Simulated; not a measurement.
## Electronic structure of Ti₄O₃ in real space

Input

```
crystal:
  lattice:
    - [-2.13448648, 2.13448648, 4.10608314]
    - [2.13448648, -2.13448648, 4.10608314]
    - [2.13448648, 2.13448648, -4.10608314]
  atoms:
    - { symbol: Ti, position: [0.0, 0.5, 0.5] }
    - { symbol: Ti, position: [0.27258871, 0.27258871, 0.0] }
    - { symbol: Ti, position: [0.5, 0.0, 0.5] }
    - { symbol: Ti, position: [0.72741129, 0.72741129, 0.0] }
    - { symbol: O, position: [0.75, 0.25, 0.5] }
    - { symbol: O, position: [0.0, 0.0, 0.0] }
    - { symbol: O, position: [0.25, 0.75, 0.5] }
basis:
  ecutwfc: 420
kpoints:
  mp_grid: { grid: [12, 12, 12] }
hamiltonian:
  xc: pbesol
scf:
  occupations: { method: gaussian, width: 0.1 }
output:
  forces: true
  stress: true
  eigenvalues: true
  write_density: true
  write_potential: true
  elf: true
  volumetric_format: npy
relax:
  adjacent_minimum: "off"
  f_tol: 0.005
  max_steps: 80
  cell: { stress_tol: 0.05 }
```

Launched as:

```sh
dft run input.yaml --threads 2 --pin off --max-ram 5120MiB --backend cpu --events-out ev --progress --plain --runs-dir out
```

Below, planes, directions and counts refer to the conventional cell (a = 4.21 Å, b = 4.21 Å, c = 8.21 Å, α = 90.00°, β = 90.00°, γ = 90.00°).

The fields are those of the run's last geometry, not of the input's.

Space group I4/mmm; a cell that goes back to a database of computed crystals (as listed there, or changed since), not necessarily the ambient phase; computed without spin polarisation.

These are results of DFT PBEsol, scalar-relativistic, plane waves, PAW, not measurements.

The density is the valence pseudo-density of a PAW calculation; it isn't the true density close to the nuclei.

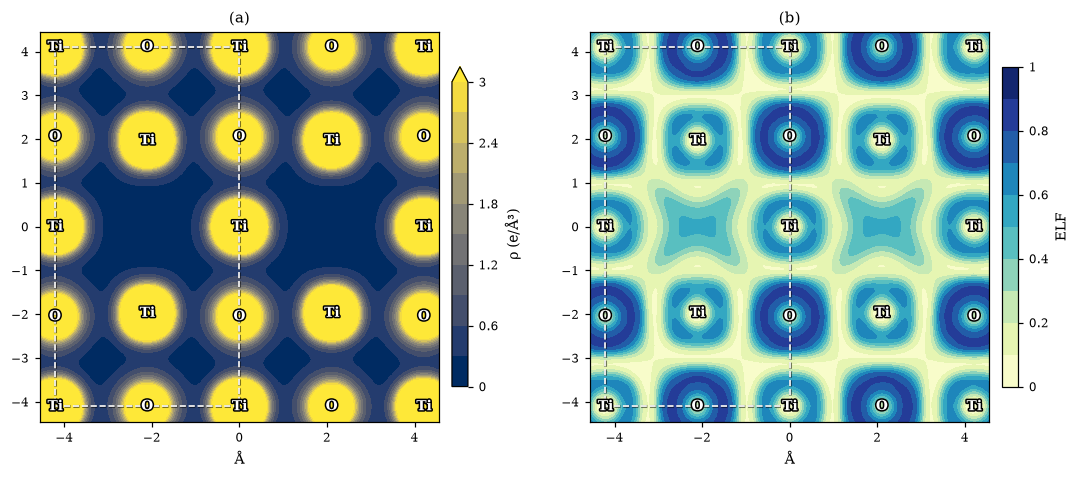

Figure 1. (a) valence pseudo-density; (b) ELF on the (010) plane of the conventional cell.

Q: Read the bonding off the picture.

A:
- The section cuts through Ti and O sites.
- Ti–O (2.05 Å): ρ is about 0.51 e/Å³ halfway; the ELF peaks at about 0.85 in the valence shell of O, 0.6 Å from its nucleus, and is about 0.10 at the midpoint; no shared electron pair shows on this line.
- Ti–Ti (2.88 Å): the density is about 0.21 e/Å³ at the midpoint; the ELF is about 0.20 at the midpoint (no localised pair shows between them).
- Ti–O (2.11 Å): the density is about 0.45 e/Å³ at the midpoint; the ELF peaks at about 0.85 in the valence shell of O, 0.6 Å from its nucleus, and is about 0.10 at the midpoint: no localised pair shows between them.
- Ti–Ti (3.00 Å): the density is about 0.17 e/Å³ at the midpoint; the ELF is about 0.10 at the midpoint (no localised pair shows between them).
- Between the atoms the lowest density in this plane is 0.16 e/Å³.
- The features right at Ti lie inside the PAW spheres, where the map follows smoothed inner orbitals and isn't to be read closely.

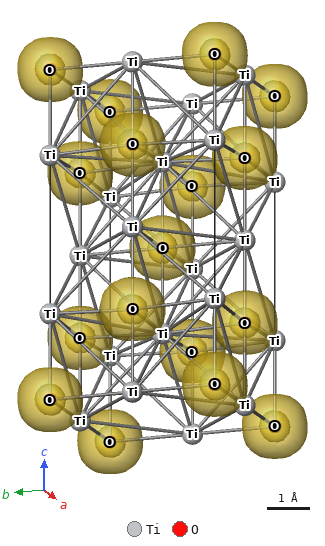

Figure 2. Isosurface of the electron localisation function at 0.7 (yellow), seen at an oblique angle. Core shells and regions of very low density are left out. Sticks mark near contacts.

Q: What do the ELF domains correspond to?

A: At this value the surface marks out six regions wrapped around O (the valence shell of each), counted in one cell of 14 atoms. Regions shared between cells count once.

Q: Does the calculation make it a metal, or give it a gap?

A: It has no gap at the Fermi level in this calculation; for some compounds with open d or f shells that is a failure of the functional, or of the magnetic order tried, and not a property.

The PBEsol cell relaxation behind this (7 atoms in its input) needed 71 s of wall time on 2 threads of Intel Xeon 6975P-C (Granite Rapids), with a peak memory of 0.69 GiB. The host was shared, so the time is rough. The program was a development build.
